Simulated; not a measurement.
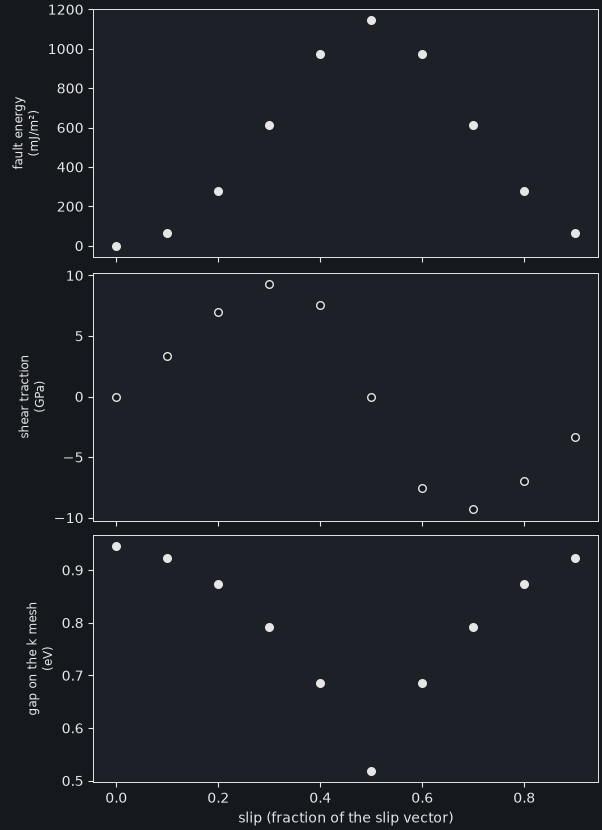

The plot gives the computed fault energy, shear traction and gap on the k mesh against slip for InGaP₂, space group R3m (No. 160).

Cell as given: a = 4.055 Å, b = 4.055 Å, c = 19.903 Å, α = 90.00°, β = 90.00°, γ = 60.00°; 12 atoms.

Calculation: rigid slide of a crystal across a plane by tilting cell vector c, one fault a cell, unrelaxed, by plane-wave density functional theory with PAW datasets, free energies less that of the undisturbed cell; scalar-relativistic. Level: r2SCAN, no spin polarisation.

wave cutoff 500 eV; k mesh 8×8×2; occupations Gaussian; smearing width 0.05 eV; k shift (0, 0, 0) (mesh steps); start as given; height of the cut 0 (fraction of cell vector c); slip vector (1, 0) (multiples of cell vectors a and b).

The points at slip 0.6, 0.7, 0.8 and 0.9 follow from computed ones by symmetry.

Give the values behind the plot as a table.

| slip (fraction of the slip vector) | fault energy (mJ/m²) | shear traction (GPa) | gap on the k mesh (eV) |
| --- | --- | --- | --- |
| 0.0 | 0.0 | 0.00 | 0.946 |
| 0.1 | 66.6 | 3.35 | 0.923 |
| 0.2 | 275.6 | 6.94 | 0.874 |
| 0.3 | 613.2 | 9.30 | 0.792 |
| 0.4 | 974.4 | 7.58 | 0.685 |
| 0.5 | 1143.9 | 0.00 | 0.518 |
| 0.6 | 974.4 | −7.58 | 0.685 |
| 0.7 | 613.2 | −9.30 | 0.792 |
| 0.8 | 275.6 | −6.94 | 0.874 |
| 0.9 | 66.6 | −3.35 | 0.923 |

Caveats: reference crystal is not relaxed.

Cost: 6 of the runs behind this (r2SCAN single point; inputs of 12 atoms) took 28 to 90 s of wall time each (median 82 s), on 2 threads of virtual AMD Turin (Zen 5). Launch command: `dft run input.yaml --threads 2 --pin off --max-ram 5120MiB --backend cpu --events-out ev --progress --plain --runs-dir out`. The hosts were shared, and the program was a development build.
